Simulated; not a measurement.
# Calculations on BaH₂

Part 1: Relaxation

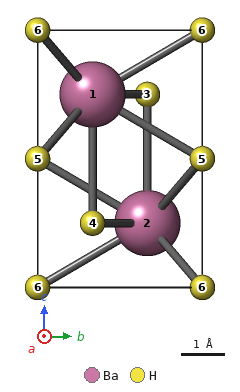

Solid BaH$_{2}$ (set up in P6_3/mmc), before the relaxation. Style: ball-and-stick. Shown: the cell of the calculation, along the a axis.

Case: volume × 1.03, shape and atoms relaxed.

Computed with DFT r2SCAN, scalar-relativistic, plane waves, PAW.

Input
```yaml
crystal:
  lattice:
    - [4.4823646598, 0.0, 0.0]
    - [-2.2411823299, 3.8818416644, 0.0]
    - [0.0, 0.0, 6.0598226277]
  atoms:
    - { symbol: Ba, position: [0.6666666667, 0.3333333333, 0.75] }
    - { symbol: Ba, position: [0.3333333333, 0.6666666667, 0.25] }
    - { symbol: H, position: [0.3333333333, 0.6666666667, 0.75] }
    - { symbol: H, position: [0.6666666667, 0.3333333333, 0.25] }
    - { symbol: H, position: [0.0, 0.0, 0.5] }
    - { symbol: H, position: [0.0, 0.0, 0.0] }
basis:
  ecutwfc: 500
kpoints:
  mp_grid: { grid: [6, 6, 6] }
hamiltonian:
  xc: r2scan
scf:
  occupations: { method: gaussian, width: 0.02 }
output:
  forces: true
  stress: true
  eigenvalues: true
relax:
  adjacent_minimum: "off"
  f_tol: 0.01
  max_steps: 30
  cell: { stress_tol: 0.1, fix: [volume] }
```

Launched with:
```bash
dft run input.yaml --threads 2 --pin off --max-ram 5120MiB --backend cpu --events-out ev --progress --plain --runs-dir out
```

What does the optimiser find from here?

Answer. The energy falls by 0.2 meV per atom in 1 accepted move (2 points after the start). All forces vanish by symmetry, so only the cell relaxes. Pressure: −1.01 GPa at the start and −0.90 GPa at the end. The SCF was repeated once at an unchanged geometry on a basis and grid sized afresh for the cell, which shifted the energy by less than 0.05 meV per atom at most. The atoms keep their places relative to the cell (all moves are under 0.005 Å). The drawn cell changes at constant volume: a = b 4.482 → 4.468 Å (−0.3 %), c 6.060 → 6.099 Å (+0.6 %). Some distances before and after: Ba1–H4 3.030 → 3.050 Å, Ba1–H3 2.588 → 2.580 Å. The space group stays P6_3/mmc (No. 194).

Part 2: Relaxation

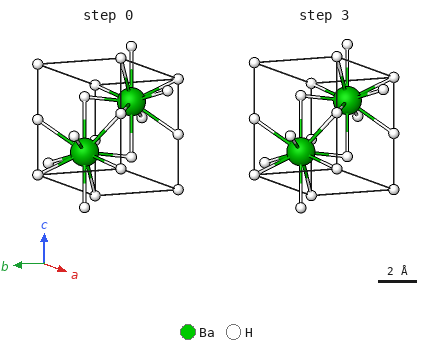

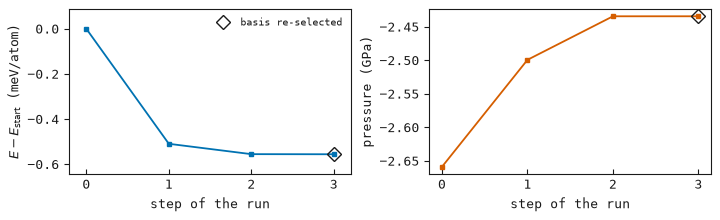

First and last geometry of a relaxation of a crystal of BaH2 (set up in P6_3/mmc), with the history of the run. Style: ball-and-stick. Shown: the cell of the calculation, from a free direction.

Case: volume × 1.10, shape and atoms relaxed.

Level of theory: DFT r2SCAN, scalar-relativistic, plane waves, PAW.

Input
```yaml
crystal:
  lattice:
    - [4.5503895245, 0.0, 0.0]
    - [-2.2751947622, 3.9407529253, 0.0]
    - [0.0, 0.0, 6.2796088641]
  atoms:
    - { symbol: Ba, position: [0.6666666667, 0.3333333333, 0.75] }
    - { symbol: Ba, position: [0.3333333333, 0.6666666667, 0.25] }
    - { symbol: H, position: [0.3333333333, 0.6666666667, 0.75] }
    - { symbol: H, position: [0.6666666667, 0.3333333333, 0.25] }
    - { symbol: H, position: [0.0, 0.0, 0.5] }
    - { symbol: H, position: [0.0, 0.0, 0.0] }
basis:
  ecutwfc: 500
kpoints:
  mp_grid: { grid: [6, 6, 6] }
hamiltonian:
  xc: r2scan
scf:
  occupations: { method: gaussian, width: 0.02 }
output:
  forces: true
  stress: true
  eigenvalues: true
relax:
  adjacent_minimum: "off"
  f_tol: 0.01
  max_steps: 30
  cell: { stress_tol: 0.1, fix: [volume] }
```

Command:
```bash
dft run input.yaml --threads 2 --pin off --max-ram 5120MiB --backend cpu --events-out ev --progress --plain --runs-dir out
```

### What do the curves and the structures tell?

It converged. The energy falls by 0.6 meV per atom in 2 accepted moves (3 points after the start). All forces vanish by symmetry, so only the cell relaxes. Pressure: −2.66 GPa at the start and −2.43 GPa at the end. At 1 point the geometry stayed and the basis and grid were re-selected for the new cell (energy shift of less than 0.05 meV per atom at most each time). The atoms keep their places relative to the cell (all moves are under 0.005 Å). The drawn cell changes at constant volume: a = b 4.550 → 4.520 Å (−0.7 %), c 6.280 → 6.365 Å (+1.4 %). Among the contacts that change: Ba1–H4 3.140 → 3.183 Å, Ba1–H3 2.627 → 2.609 Å, Ba1–H5 3.060 → 3.056 Å. The space group stays P6_3/mmc (No. 194). Cost: 39 s on 2 threads of AMD EPYC (Zen 3), on a shared host, peak memory 0.7 GiB.

Part 3: A change

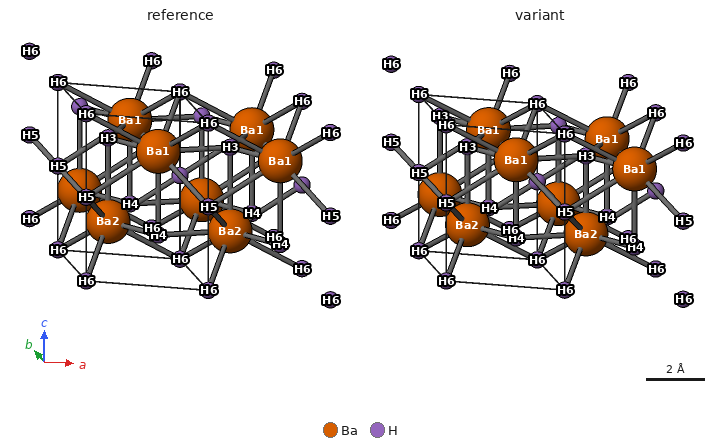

Left: solid BaH₂ (set up in P6_3/mmc). Right: the same structure after one change, at the same scale. A ball-and-stick model of the cell of the calculation, repeated 2 × 2 × 1 with one cell outlined, seen slightly off an axis.

These are results of DFT r2SCAN, scalar-relativistic, plane waves, PAW, not measurements. Set-up: plane-wave cutoff 500 eV; k-point mesh 6 × 6 × 6; occupations gaussian; smearing width 0.02 eV; no spin polarisation.

Question: What distinguishes the right structure from the left one?

Answer: The volume is changed by −12.0 %. The cell's shape and the atoms are relaxed at that volume.

Question: What does the change do?

Answer: It costs 29.7 meV per atom. Pressure: 0.0 GPa before, 5.2 GPa after. Cell: a = b 4.438 → 4.309 Å (−2.9 %), c 6.000 → 5.603 Å (−6.6 %). Volume −12.0 %. The atoms keep their places relative to the cell (all moves are under 0.005 Å). Among the bonded contacts that change: Ba–H 3.000 → 2.802 Å, Ba–H 2.969 → 2.855 Å, Ba–H 2.563 → 2.488 Å. The space group stays P6_3/mmc (No. 194).
